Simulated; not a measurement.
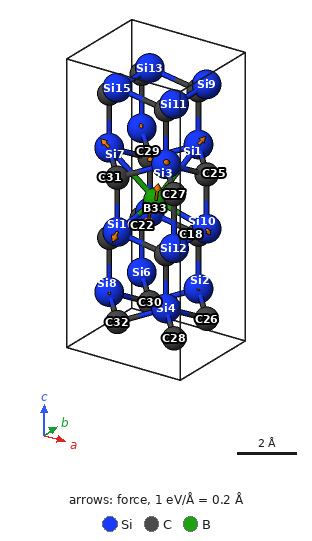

Starting geometry of a defect cell of composition Si₁₆BC₁₆ (cell charge +1) with the computed forces as orange arrows. A ball-and-stick model of the cell of the calculation (origin shifted), seen slightly off an axis.

Case: B interstitial, charge +1, atoms relaxed.

These are results of DFT PBE, scalar-relativistic, plane waves, PAW, not measurements.

The input:
```yaml
crystal:
  lattice:
    - [6.1838730322, 0.0, 0.0]
    - [-3.0919365161, 5.3553911397, 0.0]
    - [0.0, 0.0, 10.1485845858]
  atoms:
    - { symbol: Si, position: [0.1666666667, 0.3333333333, 0.2497908536] }
    - { symbol: Si, position: [0.1666666667, 0.3333333333, 0.7497908536] }
    - { symbol: Si, position: [0.1666666667, 0.8333333333, 0.2497908536] }
    - { symbol: Si, position: [0.1666666667, 0.8333333333, 0.7497908536] }
    - { symbol: Si, position: [0.6666666667, 0.3333333333, 0.2497908536] }
    - { symbol: Si, position: [0.6666666667, 0.3333333333, 0.7497908536] }
    - { symbol: Si, position: [0.6666666667, 0.8333333333, 0.2497908536] }
    - { symbol: Si, position: [0.6666666667, 0.8333333333, 0.7497908536] }
    - { symbol: Si, position: [0.3333333333, 0.1666666667, 0.4997908536] }
    - { symbol: Si, position: [0.3333333333, 0.1666666667, 0.9997908536] }
    - { symbol: Si, position: [0.3333333333, 0.6666666667, 0.4997908536] }
    - { symbol: Si, position: [0.3333333333, 0.6666666667, 0.9997908536] }
    - { symbol: Si, position: [0.8333333333, 0.1666666667, 0.4997908536] }
    - { symbol: Si, position: [0.8333333333, 0.1666666667, 0.9997908536] }
    - { symbol: Si, position: [0.8333333333, 0.6666666667, 0.4997908536] }
    - { symbol: Si, position: [0.8333333333, 0.6666666667, 0.9997908536] }
    - { symbol: C, position: [0.1666666667, 0.3333333333, 0.4377091464] }
    - { symbol: C, position: [0.1666666667, 0.3333333333, 0.9377091464] }
    - { symbol: C, position: [0.1666666667, 0.8333333333, 0.4377091464] }
    - { symbol: C, position: [0.1666666667, 0.8333333333, 0.9377091464] }
    - { symbol: C, position: [0.6666666667, 0.3333333333, 0.4377091464] }
    - { symbol: C, position: [0.6666666667, 0.3333333333, 0.9377091464] }
    - { symbol: C, position: [0.6666666667, 0.8333333333, 0.4377091464] }
    - { symbol: C, position: [0.6666666667, 0.8333333333, 0.9377091464] }
    - { symbol: C, position: [0.3333333333, 0.1666666667, 0.1877091464] }
    - { symbol: C, position: [0.3333333333, 0.1666666667, 0.6877091464] }
    - { symbol: C, position: [0.3333333333, 0.6666666667, 0.1877091464] }
    - { symbol: C, position: [0.3333333333, 0.6666666667, 0.6877091464] }
    - { symbol: C, position: [0.8333333333, 0.1666666667, 0.1877091464] }
    - { symbol: C, position: [0.8333333333, 0.1666666667, 0.6877091464] }
    - { symbol: C, position: [0.8333333333, 0.6666666667, 0.1877091464] }
    - { symbol: C, position: [0.8333333333, 0.6666666667, 0.6877091464] }
    - { symbol: B, position: [-0.0193363585, 0.0042711889, 0.0813777032] }
total_charge: 1
basis:
  ecutwfc: 420
  xc_grid: 2
kpoints:
  mp_grid: { grid: [2, 2, 2], shift: [0.0, 0.0, 0.0] }
hamiltonian:
  xc: pbe
scf:
  occupations: { method: gaussian, width: 0.02 }
output:
  forces: true
  stress: false
  eigenvalues: true
  write_density: true
  write_potential: true
  elf: true
  volumetric_format: npy
relax:
  adjacent_minimum: "off"
  f_tol: 0.02
  max_steps: 60
```

Launched with:
```bash
dft run input.yaml --threads 4 --pin off --max-ram 8192MiB --backend cpu --events-out ev --progress --plain --runs-dir out
```

### Is this structure relaxed? If not, where do the atoms go?

It isn't relaxed: the largest force vector, on Si14, is 4.79 eV/Å. The final displacements follow the starting forces only in part (cosine between the two patterns 0.61). The atom that moves furthest is B33 (0.61 Å along [1 0 3]). By element the largest moves are B 0.61 Å, Si 0.11 Å, C 0.10 Å. The cell doesn't change. Some distances before and after: C24–B33 2.227 → 2.781 Å, Si14–B33 1.854 → 2.297 Å, C25–B33 2.177 → 1.760 Å, C31–B33 2.110 → 1.760 Å. Bond angles that change, for instance: Si14–B33–Si16 106.9° → 81.8°, Si10–B33–Si14 104.1° → 81.8°, C22–Si10–B33 175.1° → 155.6°. The energy falls by 2.177 eV per cell of the calculation in 7 geometry steps. The largest force component goes from 3.4 to 0.0044 eV/Å.

Limits of the set-up: the periodic images lie only 6.2 Å apart, so the values are limited by the cell's size; the cell is charged, on a uniform background, and energies carry no finite-size correction.

A run of the PBE relaxation behind this (33 atoms in its input) took 45 s of wall time on 4 threads of Arm Neoverse V1, with a peak memory of 1.2 GiB. The host was shared with other jobs. The program was a development build.
